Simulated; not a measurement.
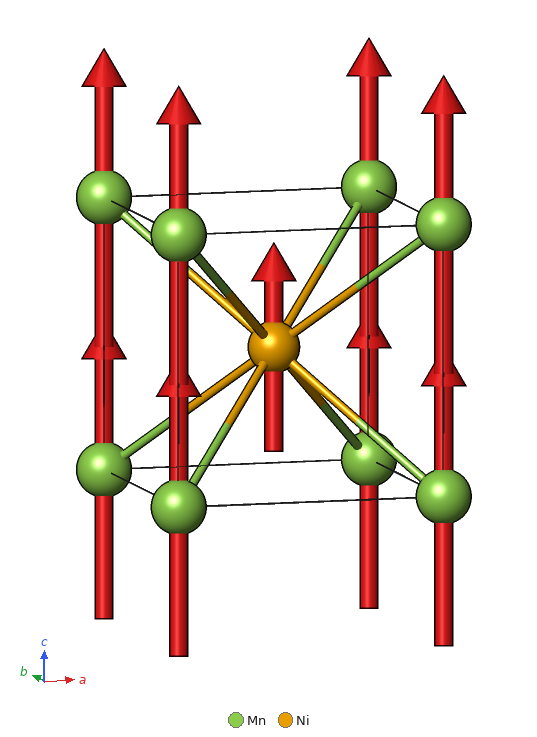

Crystal structure, ball-and-stick style, seen slightly off an axis. The frame is the simulation cell; atoms at its boundary are shown with their periodic copies. Arrows are the site magnetic moments above 0.25 μB; longer means larger, and red and blue are up and down (without spin-orbit coupling the axis itself is arbitrary).

This is the state reached for MnNi. Setup: unnamed code, DFT PBEsol, scalar-relativistic, plane waves, PAW; cutoff 420 eV, a 16×16×16 k-point mesh, Gaussian smearing of 0.1 eV, collinear spins.

How are the moments ordered?

Answer. Ferromagnetic (within this cell). Site moments: 1 Mn +2.7 μB and 1 Ni +0.7 μB. The net spin moment of the whole cell is 3.6 μB.

The cell started as a structure listed in the Materials Project. It was relaxed with DFT PBEsol, scalar-relativistic, plane waves, PAW under a constraint or pressure on the cell, so some stress remains.

At this level of theory the cell isn't at rest (compressed, at 50 GPa), so its distances can differ from those at equilibrium, the more so the softer the solid, and its magnetic state may change on relaxation.

The run behind this (2 atoms in its input) took 3.7 min (wall time) on one thread (processor not recorded). The command was `dft run input.yaml --threads 1 --pin off --max-ram 1331MiB --backend cpu --events-out ev --progress --plain --runs-dir out`. The program was a development build.
